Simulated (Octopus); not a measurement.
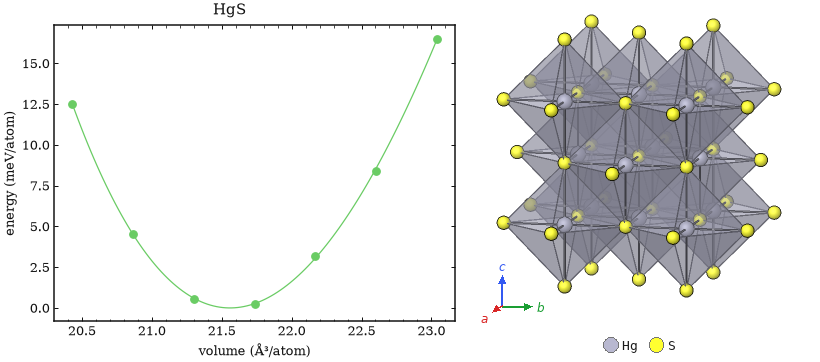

The figure shows the energy against volume for HgS, space group Fm-3m (No. 225). The conventional cell is drawn beside the plot.

The given structure:
```yaml
crystal:
  lattice:
    - [0.00000, 2.79076, 2.79076]
    - [2.79076, 0.00000, 2.79076]
    - [2.79076, 2.79076, 0.00000]
  atoms:
    - { symbol: Hg, position: [0.00000, 0.00000, 0.00000] }
    - { symbol: S, position: [0.50000, 0.50000, 0.50000] }
```

Calculation (Octopus 16.4): DFT on a real-space grid with pseudopotentials, no spin polarisation; energies at scaled volumes of the given cell, shape and fractions fixed, counted from the fit's minimum, third-order Birch-Murnaghan fit. Level: PBE.

- k mesh: 8×8×8
- occupations: Fermi–Dirac
- smearing width: 0.05 eV
- potentials: pseudodojo_pbe
- program settings: grid points 27,27,27

This calculation gives: equilibrium volume 21.56 Å³/atom and bulk modulus 60.2 GPa.

Now Hg is replaced by Zr on all its sites, which gives ZrS in the same structure. The second calculation uses k mesh 9×9×9. How do these quantities change?

The equilibrium volume falls from 21.56 to 17.91 Å³/atom (−17 %) and the bulk modulus rises from 60.2 to 129.6 GPa (+115 %).

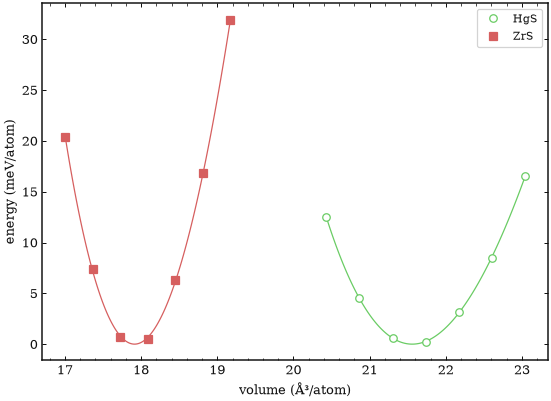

The two results together.

For HgS, limits of the calculation: spin-orbit coupling left out, heavy elements.

V0 and the bulk modulus come from third-order Birch–Murnaghan fits.

Time and hardware: 16 timed runs behind this (PBE equation of state; inputs of 2 atoms) took 3.4 to 32 min of wall time each (median 4.4 min), on one thread of AMD EPYC 7R43 (Zen 3) or Intel Xeon Platinum 8375C (Ice Lake). The hosts were shared with other jobs.
